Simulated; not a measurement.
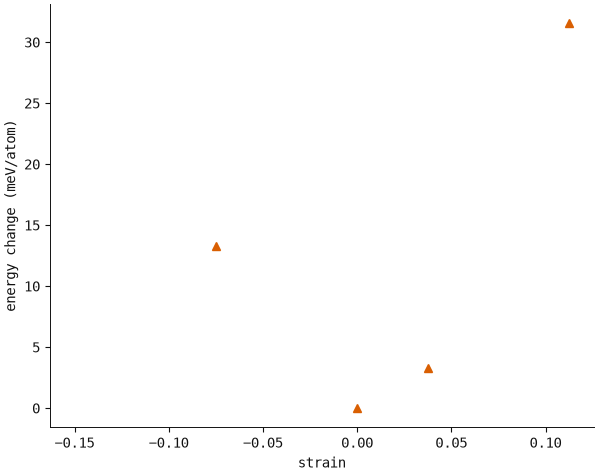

The figure shows the energy change against strain for TiRh, space group P4/mmm (No. 123).

Starting cell:
```xyz
2
Lattice="2.9880 0.0000 0.0000 0.0000 2.9880 0.0000 0.0000 0.0000 3.3500" Properties=species:S:1:pos:R:3 pbc="T T T"
Ti    1.4940    1.4940    1.6750
Rh    0.0000    0.0000    0.0000
```

Computed with an electronic-structure code: homogeneous strain of a crystal along one Voigt pattern with engineering shear, fractional coordinates fixed, by plane-wave density functional theory with PAW datasets, free energies less that of the undisturbed cell; scalar-relativistic. Level: r2SCAN, no spin polarisation.

| setting | value |
| --- | --- |
| wave cutoff | 500 eV |
| k mesh | 16×16×14 |
| occupations | Gaussian |
| smearing width | 0.15 eV |
| k shift | (0, 0, 0) (mesh steps) |
| start | as given |
| strain pattern | (0, 0, 0, 0, 1, 0) (xx yy zz yz xz xy with engineering shear) |

The point at strain −0.1500 is left out of the plot. What does the calculation give there?

```tsv
strain	energy change (meV/atom)
-0.1500	59.60
```

Note: reference crystal is not relaxed.

Time and hardware: 5 of the runs behind this (r2SCAN single point; inputs of 2 atoms) took 29 to 85 s of wall time each (median 83 s), on one thread of Arm Neoverse V1. The hosts were shared, so the times are rough. The program was a development build.
